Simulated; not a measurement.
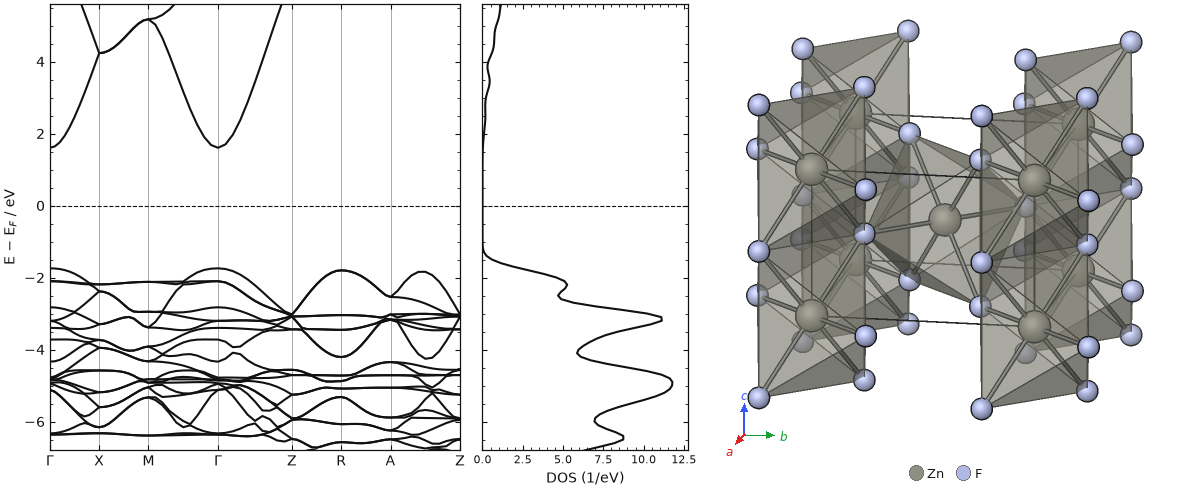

Band structure and density of states, beside the structure. Energies are counted from the Fermi level. The path runs straight from each named point to the next. The DOS curve is built from the levels of the k mesh with Gaussians 0.55 eV wide, which also blur the band edges; ripples of that width can come from the mesh.

Input of the run:

```yaml
crystal:
  lattice:
    - [4.7048, 0.0, 0.0]
    - [0.0, 4.7048, 0.0]
    - [0.0, 0.0, 3.1338]
  atoms:
    - { symbol: Zn, position: [0.5, 0.5, 0.5] }
    - { symbol: Zn, position: [0.0, 0.0, 0.0] }
    - { symbol: F, position: [0.8024, 0.1976, 0.5] }
    - { symbol: F, position: [0.6976, 0.6976, 0.0] }
    - { symbol: F, position: [0.1976, 0.8024, 0.5] }
    - { symbol: F, position: [0.3024, 0.3024, 0.0] }
kpoints:
  mp_grid: { grid: [6, 6, 9] }
  band_path:
    path:
      - [0.0, 0.0, 0.0]
      - [0.0, 0.5, 0.0]
      - [0.5, 0.5, 0.0]
      - [0.0, 0.0, 0.0]
      - [0.0, 0.0, 0.5]
      - [0.0, 0.5, 0.5]
      - [0.5, 0.5, 0.5]
      - [0.0, 0.0, 0.5]
    npoints: 10
scf:
  occupations: { method: fermi_dirac, width: 0.05 }
hamiltonian:
  xc: lda
  pseudopotentials: { kind: all_electron, lapw: { basis_error: 0.002 } }
output:
  forces: true
  stress: true
  eigenvalues: true
```

System: rutile-type ZnF₂, space group P4_2/mnm, 6 atoms in the cell.

Level of theory: LDA, all-electron LAPW, no spin polarisation, no spin-orbit coupling, 6×6×9 k mesh, Fermi-Dirac smearing of 0.05 eV.

Question: Is there a gap? Give its size, its kind and where the band edges lie.

Answer: A wide-gap semiconductor or insulator. The gap along this path is 3.35 eV and direct: both edges lie at Γ. At R the top valence band lies only 0.06 eV lower.

Question: How many bands meet at the valence-band top?

Answer: The top valence level at Γ is a single band, not degenerate (spin aside).

LDA, GGA and most meta-GGA functionals understate gaps. The cell is at −6 GPa in this functional.

Time and hardware: the LDA band structure behind this (6 atoms in its input) took 29 s of wall time on 4 threads of Arm Neoverse V1, with a peak memory of 0.68 GiB. The command was `dft run input.yaml --threads 4 --pin off --max-ram 12288MiB --backend cpu --events-out ev --progress --plain --runs-dir out`. The host was shared, so the time is rough. The program was a development build.
